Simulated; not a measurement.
NbRu: several calculations on one system

## 1. Scan

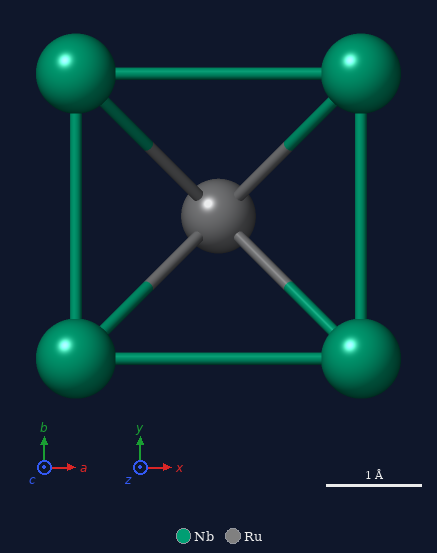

A scan of solid NbRu (P4/mmm): the cell is strained in shear in the xy plane, with the atoms kept at their fractional coordinates. x, y and z are the Cartesian axes of the input. The picture shows the reference cell. A ball-and-stick model of the cell of the calculation, seen along the c axis.

The calculation used an electronic-structure code, DFT PBEsol, scalar-relativistic, plane waves, PAW. Settings: plane-wave cutoff 420 eV; k-point mesh 16 × 16 × 14; occupations gaussian; smearing width 0.15 eV; no spin polarisation. Energies (free energies at the smearing named) are counted from the cell as listed in its source, which wasn't relaxed.

```xyz
2
Lattice="3.0000 0.0000 0.0000 0.0000 3.0000 0.0000 0.0000 0.0000 3.3800" Properties=species:S:1:pos:R:3 pbc="T T T"
Nb    0.0000    0.0000    0.0000
Ru    1.5000    1.5000    1.6900
```

Predict the energy profile (the strain: −0.1000, −0.0750, −0.0500, −0.0250, 0.0000, 0.0125, 0.0250, 0.0375, 0.0500, 0.0625, 0.0750, 0.0875, 0.1000).

```
engineering shear strain  ΔE (meV/atom)
                 −0.1000           30.6
                 −0.0750           17.4
                 −0.0500            7.8
                 −0.0250            2.0
                  0.0000            0.0
                  0.0125            0.5
                  0.0250            2.0
                  0.0375            4.4
                  0.0500            7.8
                  0.0625           12.2
                  0.0750           17.4
                  0.0875           23.5
                  0.1000           30.6
```

Points that are alike by symmetry were computed once.

The lowest computed point lies at the strain 0.00 (0.0 meV/atom). The end points stand at 30.6 meV/atom (−0.10) and 30.6 meV/atom (0.10). The unrelaxed reference is under a pressure of 4.6 GPa. The distortion takes the space group from P4/mmm to Cmmm. At the strain −0.10 the cell of the drawing goes a 3.000 → 3.004 Å, b 3.000 → 3.004 Å, γ 90.0° → 95.7°.

As a plot (hollow markers are points alike by symmetry):

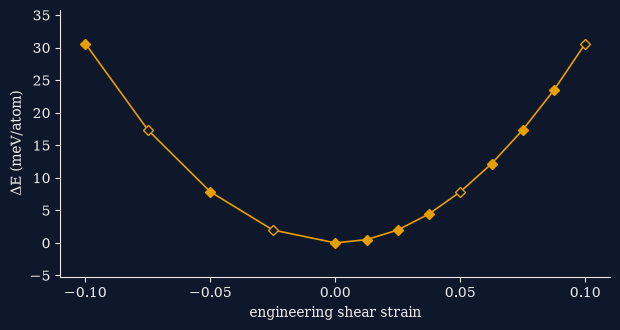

## 2. Energy map

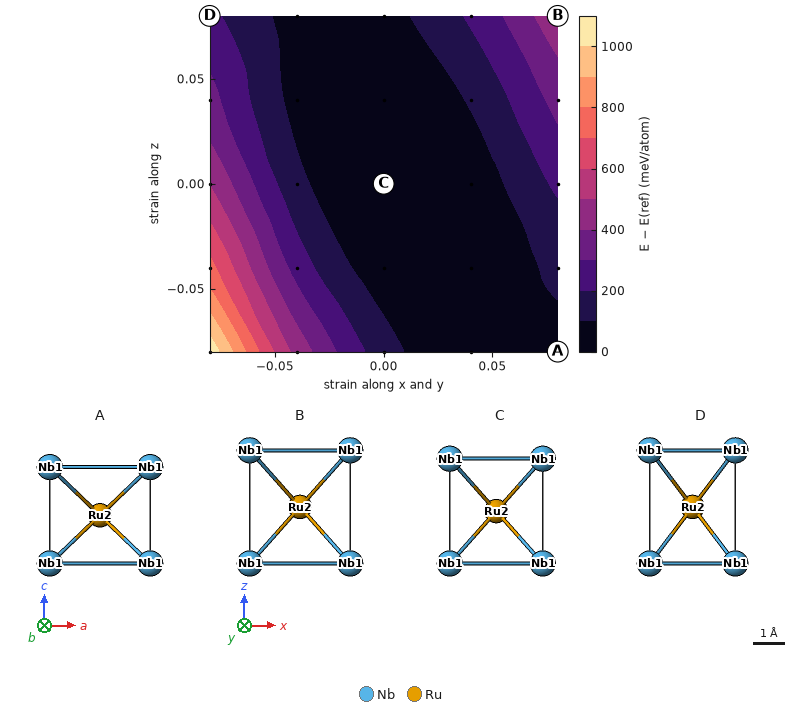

A scan of solid NbRu (P4/mmm): the cell is strained equally along x and y and separately along z, with the atoms kept at their fractional coordinates. x, y and z are the Cartesian axes of the input. The map is interpolated between the computed points (dots). The lettered frames are marked on it. A ball-and-stick model of the cell of the calculation, seen along the b axis.

These are results of DFT PBEsol, scalar-relativistic, plane waves, PAW, not measurements. Settings: plane-wave cutoff 420 eV; k-point mesh 16 × 16 × 14; occupations gaussian; smearing width 0.15 eV; no spin polarisation. Energies (free energies at the smearing named) are counted from the cell as listed in its source, which wasn't relaxed.

> Describe the energy landscape.

In pairs of (strain along x and y; strain along z): the lowest computed point lies at (0.000, 0.000) (0 meV/atom), the highest at (−0.080, −0.080) (1066 meV/atom). The valley is tilted: raising the in-plane strain is made harder by raising the strain along z. Over the ranges scanned the energy rises more along the first axis, the in-plane strain. The pressure runs from −34.1 GPa at (0.080, 0.080) to 118.4 GPa at (−0.080, −0.080). The frames lie at A (0.080, −0.080): 49 meV/atom, B (0.080, 0.080): 471 meV/atom, C (0.000, 0.000): 0 meV/atom, D (−0.080, 0.080): 222 meV/atom.

The computed points:

Rows: strain along x and y; columns: strain along z; values in meV/atom.

```tsv
	−0.080	−0.040	0.000	0.040	0.080
−0.080	1066	733	496	332	222
−0.040	469	263	134	72	60
0.000	147	43	0	11	68
0.040	26	18	44	111	215
0.080	49	125	218	331	471
```

## 3. Energy map

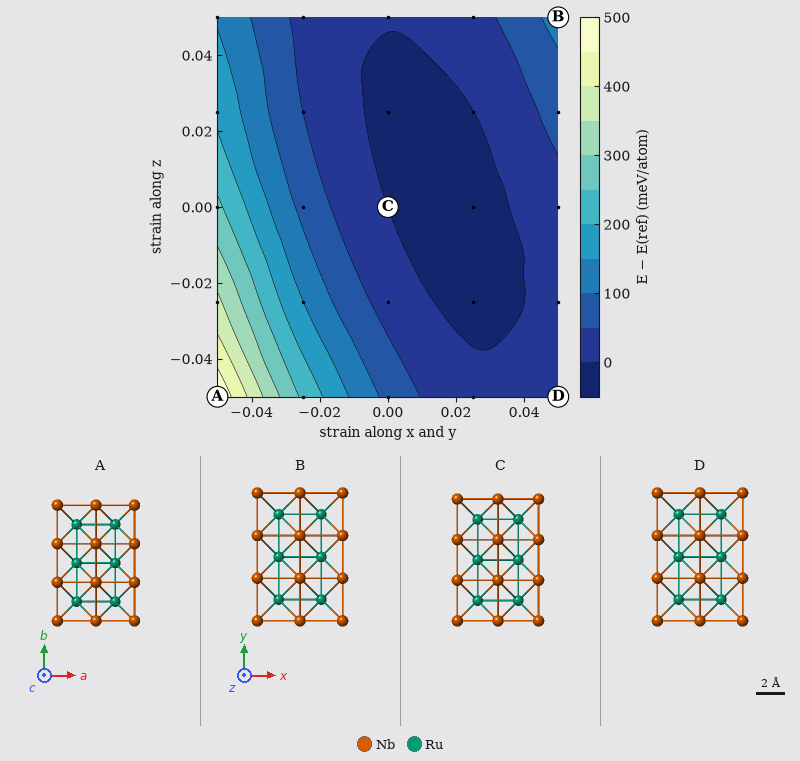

Energy scan for crystalline NbRu (P4/mmm), in which the cell is strained equally along x and y and separately along z, with the atoms kept at their fractional coordinates. x, y and z are the Cartesian axes of the input. The map is interpolated between the computed points (dots). The lettered frames are marked on it. A ball-and-stick model of the cell of the calculation, repeated 2 × 3 × 2 with one cell outlined, seen along the c axis.

These are results of DFT r2SCAN, scalar-relativistic, plane waves, PAW, not measurements. Set-up: plane-wave cutoff 500 eV; k-point mesh 16 × 16 × 14; occupations gaussian; smearing width 0.15 eV; no spin polarisation. Energies (free energies at the smearing named) are counted from the cell as listed in its source, which wasn't relaxed.

### Where is the lowest point of the map, and what else does it tell?

In pairs of (strain along x and y; strain along z): the lowest computed point lies at (0.025, 0.000) (−15 meV/atom), the highest at (−0.050, −0.050) (492 meV/atom). The valley is tilted: raising the in-plane strain is made harder by raising the strain along z. Over the ranges scanned the energy rises more along the first axis, the in-plane strain. The pressure runs from −21.5 GPa at (0.050, 0.050) to 70.0 GPa at (−0.050, −0.050). The frames lie at A (−0.050, −0.050): 492 meV/atom, B (0.050, 0.050): 118 meV/atom, C (0.000, 0.000): 0 meV/atom, D (0.050, −0.050): 6 meV/atom.

Wall time of the runs with 2 atoms in the input, where recorded: PBEsol single point (33 runs), 6.8 to 17 s each; r2SCAN single point (25 runs), 20 to 31 s each. They ran on one thread of Arm Neoverse V2. Launch command: `dft run input.yaml --threads 1 --pin off --max-ram 2560MiB --backend cpu --events-out ev --progress --plain --runs-dir out`. This isn't a like-for-like benchmark. The hosts were shared, so the times are rough. The program was a development build.
